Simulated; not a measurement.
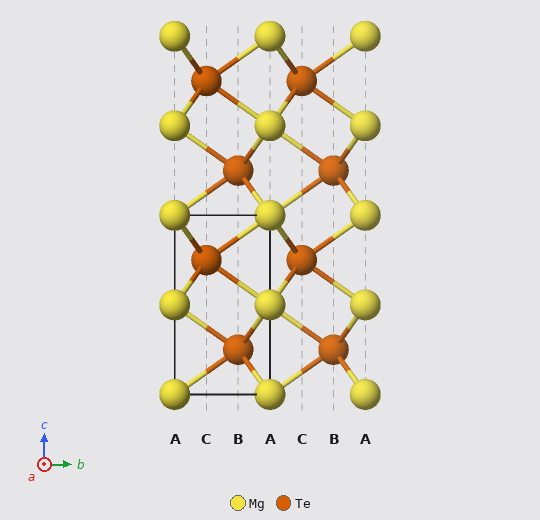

The picture looks along a close-packed row of the hexagonal mesh; c points upwards. The dashed lines mark the three columns A (0, 0), B (1/3, 2/3) and C (2/3, 1/3). The sequence starts with the first layer at or above the cell's origin.

System MgTe; source of the atomic positions: the geometry relaxed with DFT, PBEsol, plane waves, PAW.

Question: List the layers of one repeat.

Answer: Mg(A) – Te(B) – Mg(A) – Te(C) (four layers in 6.81 Å).

Question: How are the Te layers alone stacked?

Answer: Te layers alone: BC, the hexagonal close-packed type.

Question: Which positions between or in the Te layers do the other atoms fill?

Answer: Mg: two octahedral sites, counted in one hexagonal cell.

The PBEsol relaxation behind this (4 atoms in its input) took 5.3 s of wall time on 2 threads of Arm Neoverse V2, with a peak memory of 0.39 GiB. The host was shared with other jobs. The program was a development build.
